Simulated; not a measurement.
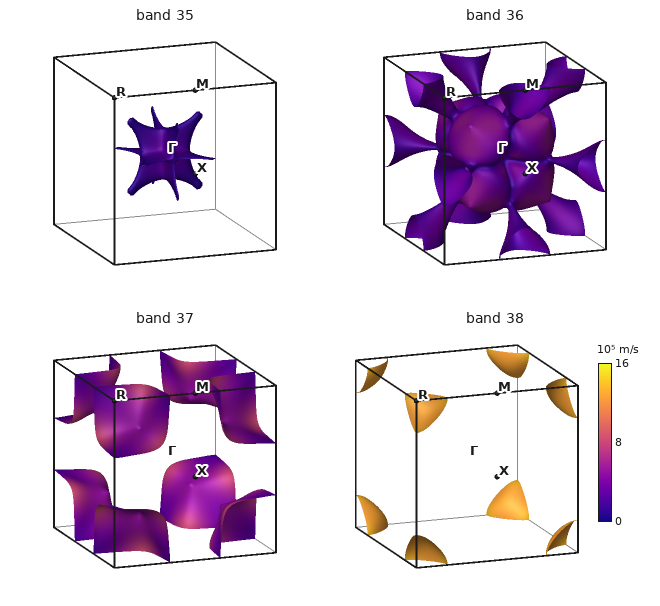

Fermi surface of ZrHg3 in space group Pm-3m, coloured by the Fermi speed.

Theory: DFT PBE, scalar-relativistic, plane waves, PAW; levels and slopes on a dense k mesh at the converged density. No spin polarisation. The levels come from a k mesh of 28×28×28 points. Cell and positions as given, without relaxation (residual pressure 5 GPa).

### How fast are the electrons on each sheet?

Band 35: 0.77 to 3.8 × 10⁵ m/s over most of the sheet, 2.5 × 10⁵ m/s on average over states. Band 36: 1.8 to 5.6 × 10⁵ m/s over most of the sheet, 3.2 × 10⁵ m/s on average over states. Band 37: 2.8 to 7.6 × 10⁵ m/s over most of the sheet, 4.8 × 10⁵ m/s on average over states. Band 38: 13 to 14 × 10⁵ m/s over most of the sheet, 13 × 10⁵ m/s on average over states.

### Which of these bands adds most to the density of states at the Fermi level?

Band 36, with 2.3 of 3.5 states/eV per cell.

Spin-orbit coupling is left out; with Zr and Hg it can split, shift or remove sheets.

Run time: the run behind this (4 atoms in its input) took 2.3 min of wall time on one thread of Arm Neoverse V1, with a peak memory of 1.1 GiB. Command: `dft run input.yaml --threads 1 --pin off --max-ram 3072MiB --backend cpu --events-out ev --progress --plain --runs-dir out`. The host was shared, and the program was a development build.
